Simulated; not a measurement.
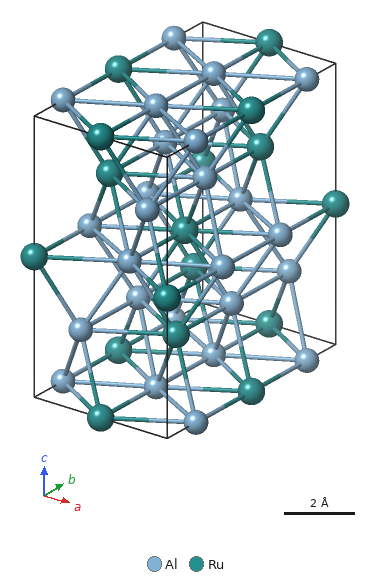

Lattice vibrations of crystalline Al2Ru, space group Fddd (No. 70), at the zone centre. The picture is a ball-and-stick view of the conventional cell (4 times the calculation's cell), seen from a free direction. Lengths and directions refer to the drawn axes.

Method: DFT PBE, scalar-relativistic, plane waves, PAW.

Input
```yaml
crystal:
  lattice:
    - [0.0, 4.0263753631, 4.4177400884]
    - [2.3687797713, 0.0, 4.4177400884]
    - [2.3687797713, 4.0263753631, 0.0]
  atoms:
    - { symbol: Al, position: [0.0790557443, 0.4209442557, 0.0790557443] }
    - { symbol: Al, position: [0.4209442557, 0.0790557443, 0.4209442557] }
    - { symbol: Al, position: [0.1709442557, 0.8290557443, 0.1709442557] }
    - { symbol: Al, position: [0.8290557443, 0.1709442557, 0.8290557443] }
    - { symbol: Ru, position: [0.75, 0.75, 0.75] }
    - { symbol: Ru, position: [0.5, 0.5, 0.5] }
basis:
  ecutwfc: 420
kpoints:
  mp_grid: { grid: [10, 10, 10] }
hamiltonian:
  xc: pbe
scf:
  occupations: { method: gaussian, width: 0.01 }
output:
  eigenvalues: true
phonons:
  method: dfpt
  eigenvectors: true
```

Launched with:
```bash
dft run input.yaml --threads 2 --pin off --max-ram 7168MiB --backend cpu --events-out ev --progress --plain --runs-dir out
```

Frequencies are those without the non-analytic (LO–TO) term.

**Which optical modes does it have, at what frequencies, and is it stable there?**

The calculation's cell holds 6 atoms, so there are 15 optical modes, in 15 levels. The optical modes span 2B₃u + 3B₃g + 2B₂g + 3B₁g + B₂u + 2B₁u + A_g + A_u. No level is unstable.

| level | symmetry | frequency (cm⁻¹) | activity |
| --- | --- | --- | --- |
| 1 | B₃u | 127 | infrared-active |
| 2 | B₃g | 174 | Raman-active |
| 3 | B₂g | 203 | Raman-active |
| 4 | B₁g | 219 | Raman-active |
| 5 | B₂u | 231 | infrared-active |
| 6 | B₂g | 234 | Raman-active |
| 7 | B₃g | 238 | Raman-active |
| 8 | B₁u | 258 | infrared-active |
| 9 | B₃u | 288 | infrared-active |
| 10 | A_g | 336 | Raman-active |
| 11 | A_u | 341 | silent |
| 12 | B₁g | 369 | Raman-active |
| 13 | B₁u | 379 | infrared-active |
| 14 | B₃g | 403 | Raman-active |
| 15 | B₁g | 457 | Raman-active |

The displacement patterns, 6 of the levels:

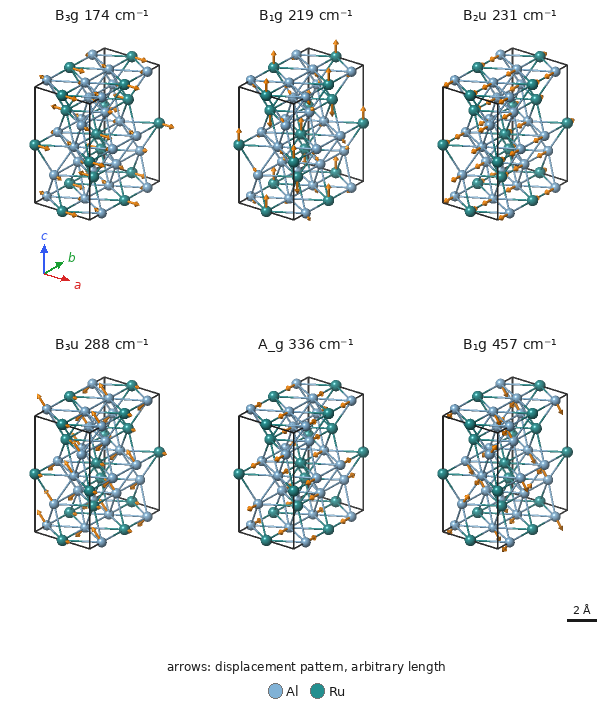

A run of the PBE phonon calculation behind this needed 2.2 min of wall time on 2 threads of Intel Xeon 6975P-C (Granite Rapids), with a peak memory of 2.3 GiB. The host was shared with other jobs. The program was a development build.
